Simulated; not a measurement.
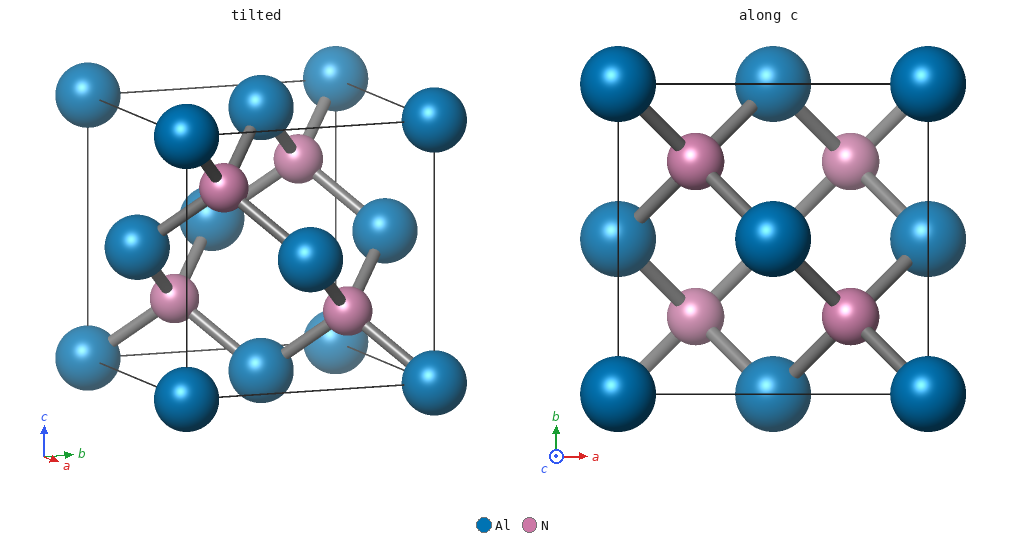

The figure gives a ball-and-stick picture of the atoms, viewed slightly off an axis and along the c axis. Atoms at the boundary of the conventional unit cell (the box) are drawn once for each face, edge or corner they touch.

AlN, zinc blende (sphalerite type), space group F-43m (No. 216), a = 4.370 Å, b = 4.370 Å, c = 4.370 Å, α = 90.00°, β = 90.00°, γ = 90.00°. Provenance: a structure listed in the Materials Project. Earlier steps of the study may have refined or changed the cell and positions. It was run through an electronic-structure code as a DFT input.

This one geometry was computed with an electronic-structure code (DFT, plane waves, PAW) at three levels of theory: r2SCAN, PBE and HSE06. It was relaxed beforehand with r2SCAN.

> Which level gives the highest pressure at this volume, and what does that say about its equilibrium volume?

Highest: PBE (4.6 GPa), which points to the largest equilibrium volume. Lowest, with the smallest volume: HSE06 (-0.6 GPa). Levels within 0.5 GPa of each other can't be told apart.

> How does the band gap change with the level of theory?

PBE: a gap of 3.33 eV, indirect; r2SCAN: a gap of 3.94 eV, indirect; HSE06: a gap of 4.55 eV, indirect.

> Collect the results in a table.

| level | cutoff (eV) | k-mesh of the run's cell | gap (eV) | pressure (GPa) |
| --- | --- | --- | --- | --- |
| r2SCAN | 500 | 10×10×10 | 3.94 | 0.0 |
| PBE | 420 | 8×8×8 | 3.33 | 4.6 |
| HSE06 | 420 | 4×4×4 | 4.55 | -0.6 |

Gaps are taken on the k-mesh, the band path or extra points of each run.

Wall time of the runs with 2 atoms in the input: PBE single point, 0.42 s on 4 threads of Arm Neoverse V1; r2SCAN single point, 0.79 s on 4 threads of Intel Xeon 6975P-C (Granite Rapids); HSE06 single point, 1.8 s on 4 threads of Arm Neoverse V1. Launch command: `dft run input.yaml --threads 4 --pin off --max-ram 5529MiB --backend cpu --events-out ev --progress --plain --runs-dir out`. This isn't a like-for-like benchmark. The hosts were shared, and the program was a development build.
